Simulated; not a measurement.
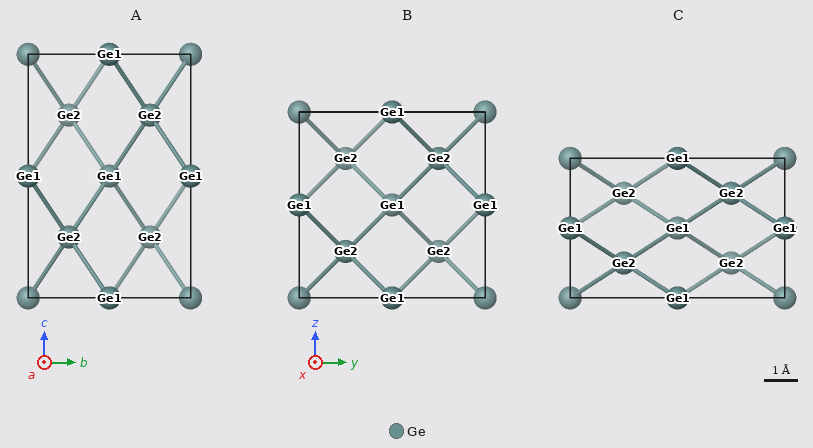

Energy scan for solid Ge (Fd-3m), in which the ratio of the cell's length along z to its lengths across, counted as 1 for the reference, is changed at fixed volume (a tetragonal or Bain path), with the atoms kept at their fractional coordinates. x, y and z are the Cartesian axes of the input. Style: ball-and-stick. Shown: the conventional cell (4 times the calculation's cell), along the a axis. Lengths and directions refer to the drawn axes.

All numbers below come from an electronic-structure code, DFT PBEsol, scalar-relativistic, plane waves, PAW. Settings: plane-wave cutoff 420 eV; k-point mesh 16 × 16 × 16; occupations gaussian; smearing width 0.15 eV; no spin polarisation. Energies (free energies at the smearing named) are counted from the cell as listed in its source, which wasn't relaxed.

Order these geometries by energy, lowest first.

Lowest first: B (the relative ratio 1.00, 0 meV/atom), C (the relative ratio 0.65, 256 meV/atom), A (the relative ratio 1.50, 444 meV/atom). Over the whole scan: of the computed points the lowest is at the relative ratio 1.00, 0 meV/atom. The unrelaxed reference is under a pressure of 0.7 GPa. The distortion takes the space group from Fd-3m to I4_1/amd. At the relative ratio 1.50 the cell of the drawing goes a 5.658 → 4.942 Å, b 5.658 → 4.942 Å, c 5.658 → 7.413 Å.

Time and hardware: 13 of the runs behind this (PBEsol single point; inputs of 2 atoms) took 12 to 31 s of wall time each (median 17 s), on one thread of Intel Xeon at 2.7 GHz. Launch command: `dft run input.yaml --threads 1 --pin off --max-ram 2560MiB --backend cpu --events-out ev --progress --plain --runs-dir out`. The hosts were shared, so the times are rough. The program was a development build.
